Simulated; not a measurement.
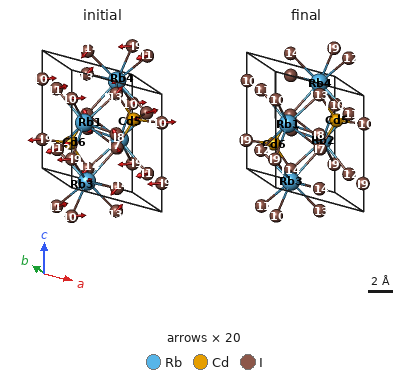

The structure of a crystal of Rb2CdI4 (built on the database structure type) before (left) and after (right) a relaxation, at one scale. The red arrows give the displacements (the part carried along by the change of the cell is left out), magnified 20 times.

A ball-and-stick model of the cell of the calculation, seen slightly off an axis.

All numbers below come from DFT, r2SCAN, plane waves, PAW.

The input:
```yaml
crystal:
  lattice:
    - [8.4465060651, 0.0, 0.0593565414]
    - [0.0, 8.5367557944, 0.0]
    - [-3.227067505, 0.0, 9.7274967449]
  atoms:
    - { symbol: Rb, position: [0.2222500176, 0.25, 0.5557641159] }
    - { symbol: Rb, position: [0.7777499824, 0.75, 0.4442358841] }
    - { symbol: Rb, position: [0.2515546183, 0.25, 0.0626179968] }
    - { symbol: Rb, position: [0.7484453817, 0.75, 0.9373820032] }
    - { symbol: Cd, position: [0.7709062121, 0.25, 0.6966892218] }
    - { symbol: Cd, position: [0.2290937879, 0.75, 0.3033107782] }
    - { symbol: I, position: [0.5851716157, 0.25, 0.4173090046] }
    - { symbol: I, position: [0.4148283843, 0.75, 0.5826909954] }
    - { symbol: I, position: [1.0024618593, 0.0049354968, 0.2431356083] }
    - { symbol: I, position: [-0.0024618593, 0.9950645032, 0.7568643917] }
    - { symbol: I, position: [-0.0024618593, 0.5049354968, 0.7568643917] }
    - { symbol: I, position: [1.0024618593, 0.4950645032, 0.2431356083] }
    - { symbol: I, position: [0.5781476677, 0.25, 0.8770043547] }
    - { symbol: I, position: [0.4218523323, 0.75, 0.1229956453] }
kpoints:
  mp_grid: { grid: [4, 4, 2] }
hamiltonian:
  xc: r2scan
scf:
  occupations: { method: fermi_dirac, width: 0.02 }
relax:
  f_tol: 0.005
  cell: {}
```

What changed between the two?

Answer. After 4 accepted moves (6 points after the start) the energy has fallen by 56.9 meV per cell of the calculation. The largest force component goes from 0.063 to 0.0027 eV/Å. The pressure goes from −0.51 to 0.00 GPa. The line search rejected the trial step at point 4 of the run, counted from 0. The SCF was repeated once at an unchanged geometry on a basis and grid sized afresh for the cell, which shifted the energy by 4.6 meV per cell of the calculation at most. The largest moves relative to the cell, 0.064 Å, are those of I9, I10, I11 and I12. I10 goes along [3 −1 1]. Largest moves by element: I 0.064 Å, Cd 0.032 Å, Rb 0.028 Å. The volume changes by −5.6 %, with a 8.447 → 8.264 Å (−2.2 %), b 8.537 → 8.365 Å (−2.0 %), c 10.249 → 10.109 Å (−1.4 %), β 108.0° → 108.2°. Near-neighbour distances that change, for instance: Rb3–I14 4.486 → 4.376 Å, Rb3–I7 3.852 → 3.747 Å, Rb1–I8 4.546 → 4.447 Å, Rb1–I10 3.873 → 3.793 Å. Among the angles between lasting bonds that change: Rb1–I10–Rb4 176.2° → 173.9°. The space group stays P2_1/m (No. 11).

Run time: the r2SCAN relaxation behind this (14 atoms in its input) needed 30 s of wall time on one NVIDIA H100 GPU, with 2 threads of AMD EPYC 7R13 (Zen 3). The host was shared, and the program was a development build.
